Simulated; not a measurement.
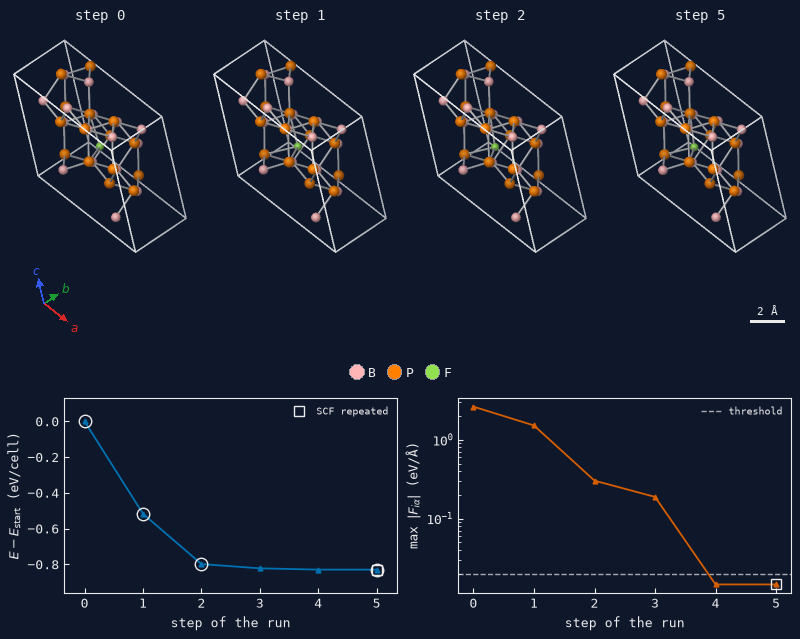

Frames of a relaxation of a defect cell of composition B$_{16}$P$_{16}$F (cell charge −1), marked on the history of the run. The picture is a ball-and-stick view of the cell of the calculation (origin shifted), seen slightly off an axis.

Case: F interstitial, charge -1, atoms relaxed.

Theory: DFT PBE, scalar-relativistic, plane waves, PAW.

Input
```yaml
crystal:
  lattice:
    - [-4.7996152817, -2.771059175, -5.3056159552]
    - [4.7996152817, 2.771059175, -5.3056159552]
    - [3.1997435212, -5.5421183498, 5.3056159552]
  atoms:
    - { symbol: B, position: [0.208143776, 0.0414771093, 0.75] }
    - { symbol: B, position: [0.458143776, 0.2914771093, 0.25] }
    - { symbol: B, position: [0.333143776, 0.6664771093, 0.5] }
    - { symbol: B, position: [0.833143776, 0.1664771093, 0.5] }
    - { symbol: B, position: [0.083143776, 0.4164771093, 1.0] }
    - { symbol: B, position: [0.583143776, 0.9164771093, 1.0] }
    - { symbol: B, position: [0.708143776, 0.5414771093, 0.75] }
    - { symbol: B, position: [0.958143776, 0.7914771093, 0.25] }
    - { symbol: B, position: [0.4164771093, 0.083143776, 0.5] }
    - { symbol: B, position: [0.6664771093, 0.333143776, 0.0] }
    - { symbol: B, position: [0.5414771093, 0.708143776, 0.25] }
    - { symbol: B, position: [0.0414771093, 0.208143776, 0.25] }
    - { symbol: B, position: [0.2914771093, 0.458143776, 0.75] }
    - { symbol: B, position: [0.7914771093, 0.958143776, 0.75] }
    - { symbol: B, position: [0.9164771093, 0.583143776, 0.5] }
    - { symbol: B, position: [0.1664771093, 0.833143776, 0.0] }
    - { symbol: P, position: [0.0210228907, 0.854356224, 0.75] }
    - { symbol: P, position: [0.2710228907, 0.104356224, 0.25] }
    - { symbol: P, position: [0.1460228907, 0.479356224, 0.5] }
    - { symbol: P, position: [0.6460228907, 0.979356224, 0.5] }
    - { symbol: P, position: [0.8960228907, 0.229356224, 1.0] }
    - { symbol: P, position: [0.3960228907, 0.729356224, 1.0] }
    - { symbol: P, position: [0.5210228907, 0.354356224, 0.75] }
    - { symbol: P, position: [0.7710228907, 0.604356224, 0.25] }
    - { symbol: P, position: [0.229356224, 0.8960228907, 0.5] }
    - { symbol: P, position: [0.479356224, 0.1460228907, 0.0] }
    - { symbol: P, position: [0.354356224, 0.5210228907, 0.25] }
    - { symbol: P, position: [0.854356224, 0.0210228907, 0.25] }
    - { symbol: P, position: [0.104356224, 0.2710228907, 0.75] }
    - { symbol: P, position: [0.604356224, 0.7710228907, 0.75] }
    - { symbol: P, position: [0.729356224, 0.3960228907, 0.5] }
    - { symbol: P, position: [0.979356224, 0.6460228907, 0.0] }
    - { symbol: F, position: [0.9486320077, 0.9390678218, 0.0309211575] }
total_charge: -1
basis:
  ecutwfc: 420
  xc_grid: 2
kpoints:
  mp_grid: { grid: [2, 2, 2], shift: [0.5, 0.5, 0.5] }
hamiltonian:
  xc: pbe
scf:
  occupations: { method: gaussian, width: 0.02 }
output:
  forces: true
  stress: false
  eigenvalues: true
  write_density: true
  write_potential: true
  elf: true
  volumetric_format: npy
relax:
  adjacent_minimum: "off"
  f_tol: 0.02
  max_steps: 60
```

Run as
```bash
dft run input.yaml --threads 4 --pin off --max-ram 8192MiB --backend cpu --events-out ev --progress --plain --runs-dir out
```

> Describe the path.

The energy falls by 0.829 eV per cell of the calculation in 4 accepted moves (5 points after the start). The largest force component goes from 2.6 to 0.015 eV/Å. 1 step only repeated the SCF at the same geometry. The atom that moves furthest is F33 (0.35 Å roughly along [−3 −3 −2]). Largest moves by element: F 0.35 Å, B 0.07 Å, P 0.04 Å. The lattice vectors keep their values. Some distances before and after: P18–F33 2.180 → 2.537 Å, B12–F33 1.869 → 2.192 Å, P30–F33 2.386 → 2.106 Å, P32–F33 2.183 → 2.098 Å. Bond angles that change, for instance: B12–P21–B14 109.1° → 111.9°. Cost: 36 s on 4 threads of Arm Neoverse V2, on a shared host, peak memory 1 GiB. From step 0 to 1: F33 moves most (0.12 Å), energy −0.517 eV per cell of the calculation. From step 1 to 2: F33 moves most (0.18 Å), energy −0.281 eV per cell of the calculation. From step 2 to 5: F33 moves most (0.04 Å), energy −31.1 meV per cell of the calculation.

| step | E − E(0), meV/atom | largest force component, eV/Å | note |
| --- | --- | --- | --- |
| 0 | 0.00 | 2.6389 |  |
| 1 | -15.66 | 1.5215 |  |
| 2 | -24.17 | 0.3031 |  |
| 3 | -24.90 | 0.1884 |  |
| 4 | -25.12 | 0.0146 |  |
| 5 | -25.12 | 0.0146 | same geometry, SCF repeated |

Limits of the set-up: the periodic images lie only 7.7 Å apart, so the values are limited by the cell's size; the cell is charged, on a uniform background, and energies carry no finite-size correction.
